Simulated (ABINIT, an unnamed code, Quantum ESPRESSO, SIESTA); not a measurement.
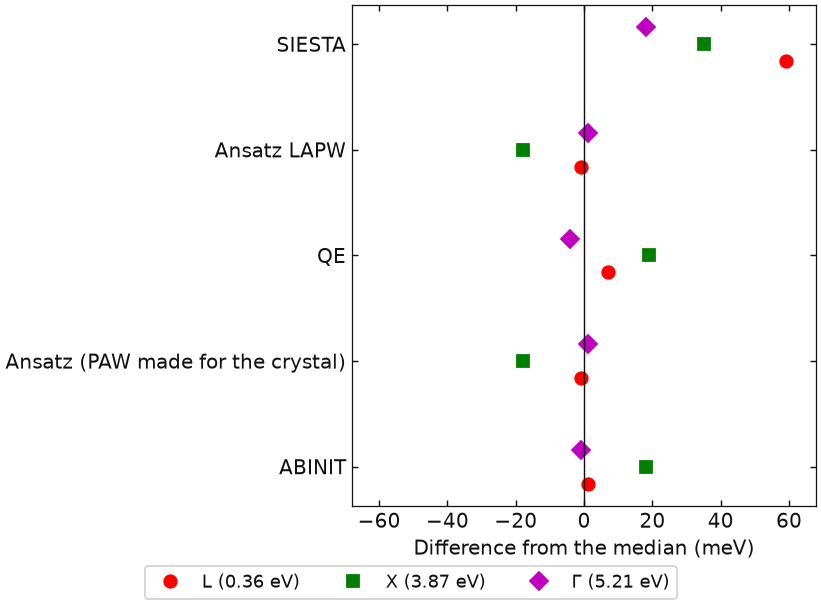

Lowest conduction level at each named k point, counted from the valence-band top at L, for rocksalt PbS, space group Fm-3m, 2 atoms in the primitive cell; cubic a = 5.931 Å. Five runs by four programs used PBE (no spin polarisation, no spin-orbit coupling) on the same cell and 6×6×6 k mesh. The plot shows each result less the median of the plane-wave and all-electron runs, which the legend gives.

Question: How well do the programs agree?

Answer: The plane-wave and all-electron programs (Quantum ESPRESSO, ABINIT, the unnamed code (PAW made for the crystal) and unnamed-code LAPW) agree within 37 meV at these points. SIESTA departs by up to +59 meV (at L).

| program | kind | valence electrons | L (eV) | X (eV) | Γ (eV) |
| --- | --- | --- | --- | --- | --- |
| ABINIT | plane waves | 20 | 0.360 | 3.883 | 5.209 |
| unnamed code (PAW made for the crystal) | all-electron | – | 0.358 | 3.847 | 5.211 |
| Quantum ESPRESSO | plane waves | 20 | 0.366 | 3.884 | 5.206 |
| unnamed-code LAPW | all-electron | – | 0.358 | 3.847 | 5.211 |
| SIESTA | local basis | 20 | 0.418 | 3.900 | 5.228 |

Settings. JTH PAW PBE v2.0, 517 eV cutoff, Fermi-Dirac smearing of 0.05 eV (ABINIT). PAW data sets made for the crystal, Fermi-Dirac smearing of 0.05 eV (unnamed code). SG15 PBE 1.2, 762 eV cutoff, Fermi-Dirac smearing of 0.05 eV (Quantum ESPRESSO 7.5). all-electron LAPW, Fermi-Dirac smearing of 0.06 eV (unnamed code). PseudoDojo 0.4 standard (PBE files), DZP (energy shift 0.002 Ry) basis, Fermi-Dirac smearing of 0.05 eV (SIESTA).

Spin-orbit coupling is left out, which matters for Pb and can close so small a gap. SIESTA: the basis of atomic orbitals isn't converged, which shifts gaps and empty levels.

Wall-clock times with 2 atoms in the input: PBE single point in the unnamed code (2 runs), 2.9 to 3.4 s each on one thread. The hosts were shared, so the times are rough. The unnamed code was a development build.
